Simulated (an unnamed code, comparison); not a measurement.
System: BAs (zincblende), space group F-43m (No. 216).

Structure:
```yaml
crystal:
  lattice:
    - [0.00000, 2.38850, 2.38850]
    - [2.38850, 0.00000, 2.38850]
    - [2.38850, 2.38850, 0.00000]
  atoms:
    - { symbol: B, position: [0.00000, 0.00000, 0.00000] }
    - { symbol: As, position: [0.25000, 0.25000, 0.25000] }
```

How it was computed, with the unnamed code: density functional and related methods for the ideal system with static nuclei, beside a published experiment.

The measurement: picosecond interferometry; earlier experiment quoted for comparison.

Settings: LDA: 420 eV, k mesh 10×10×10, own relaxed cell; PBE: 420 eV, k mesh 10×10×10, own relaxed cell; PBEsol: 420 eV, k mesh 10×10×10, own relaxed cell; r2SCAN: 500 eV, k mesh 10×10×10, own relaxed cell.

Where a cell is printed it is the start; the values come from the cell relaxed at the level named.

What does the calculation give for the longitudinal sound velocity along [111] by several levels of theory beside the measured value? The cases: LDA; PBE; PBEsol; r2SCAN.

The measured value is 8513 m/s. Nearest: r2SCAN. From nearest to farthest: r2SCAN 8213 (−3.5 %); LDA 8132 (−4.5 %); PBEsol 8051 (−5.4 %); PBE 7966 (−6.4 %) (values in m/s). All levels lie below the measurement.

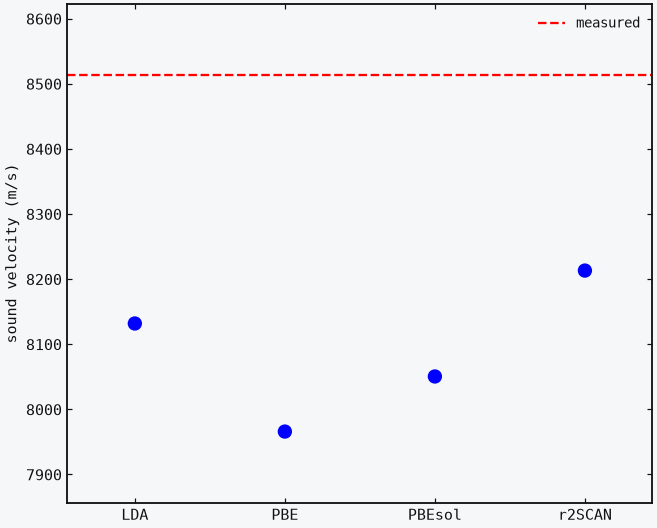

Keep in mind: measured value quoted from an earlier experiment; about the measurement: Prior experimental value quoted from another paper (ref. 29), on a different sample; about the measurement and the calculation: same quantity and direction, measured on a different sample by picosecond interferometry; runs made as convergence tests (coarser mesh, lower cutoff, thinner slab) are left out here.

Notes kept with the whole set of runs made for this paper; some concern runs or levels that aren't shown here:
- Warning in the output of PBE, cutoff lowered to 240 eV elastic on 10×10×10: Warning: basis.ecutwfc = 240 eV is below the records' recommended 420 eV, and the density's cutoff is lower with it unless basis.ecutrho_ratio is high enough to keep the records' density cutoff: compare with a run at a higher cutoff
- The PBE, cutoff lowered to 240 eV energy-volume fit is poor and is not used.
- The levels marked 'coarse k mesh' or 'cutoff lowered' are unconverged on purpose, to show what the saving costs.
- The runs used are flagged as follows: the cutoff lies below the one recommended for the datasets (PBE, cutoff lowered to 240 eV elastic on 10×10×10).

Time and hardware: 14 of the runs behind this (unnamed code; inputs of 2 atoms) took 1.2 s to 2.4 min of wall time each (median 15 s), on 1 to 4 threads of various Arm Neoverse and Intel Xeon processors. Of these: PBEsol cell relaxation, 2.7 s on 2 threads; PBE+D3(BJ) cell relaxation, 6.8 s on one thread; PBE cell relaxation (3 runs), 1.2 to 19 s each on one thread; PBE elastic-constant run (3 runs), 14 to 65 s each on one thread; PBEsol elastic-constant run, 64 s on one thread; r2SCAN elastic-constant run, 2.4 min on one thread. Launch command of the longest: `dft run input.yaml --threads 1 --pin off --max-ram 2560MiB --backend cpu --events-out ev --progress --plain --runs-dir out`. The times give a sense of scale, and aren't a controlled comparison. The hosts were shared with other jobs. The unnamed code was a development build.
